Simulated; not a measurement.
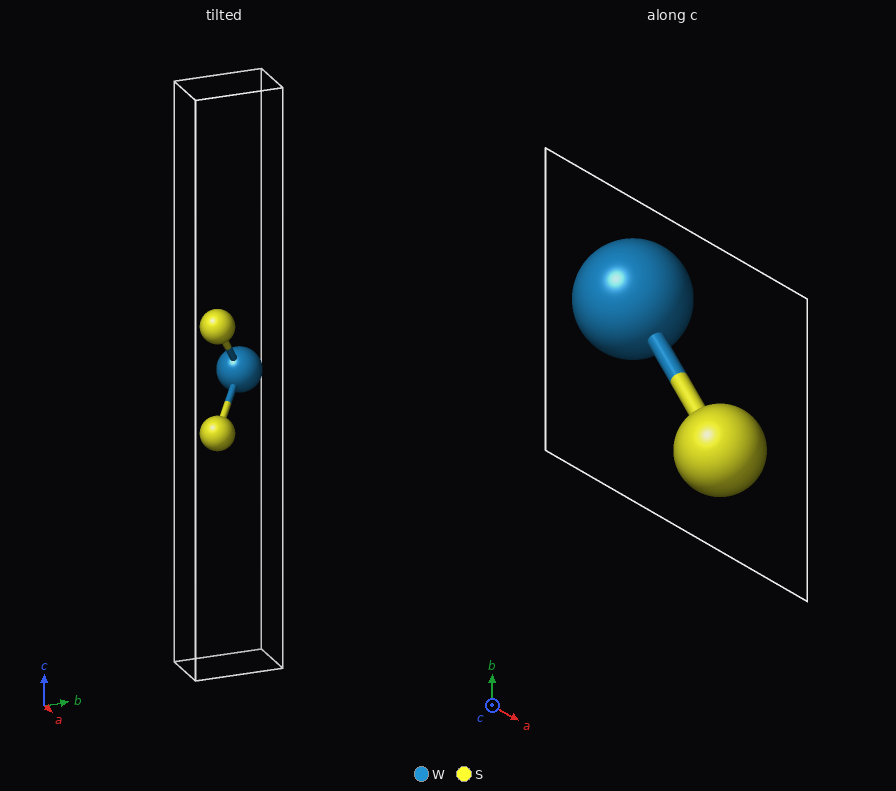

Drawn in the ball-and-stick manner and seen slightly off an axis and along the c axis. The frame is the simulation cell; atoms at its boundary are shown with their periodic copies.

The formula is WS2. Cell content: 1 W, 2 S, that is 1 formula unit. W bonds to six S in a trigonal prismatic arrangement. The S atoms are each bonded to three W in a trigonal pyramidal arrangement. Not all metal-metal contacts are counted. The bonds build WS2 layers parallel to (001).

It goes back to a structure listed in the Materials Project. The cell was then strained or its atoms displaced on purpose. It was run through an electronic-structure code as a DFT input.

At this level of theory the cell isn't at rest (force components up to 1.4 eV/Å), so its distances can differ from those at equilibrium, the more so the softer the solid.

Time and hardware: the r2SCAN single point behind this (3 atoms in its input) took 36 s (wall time) on one thread (processor not recorded). The program was a development build.
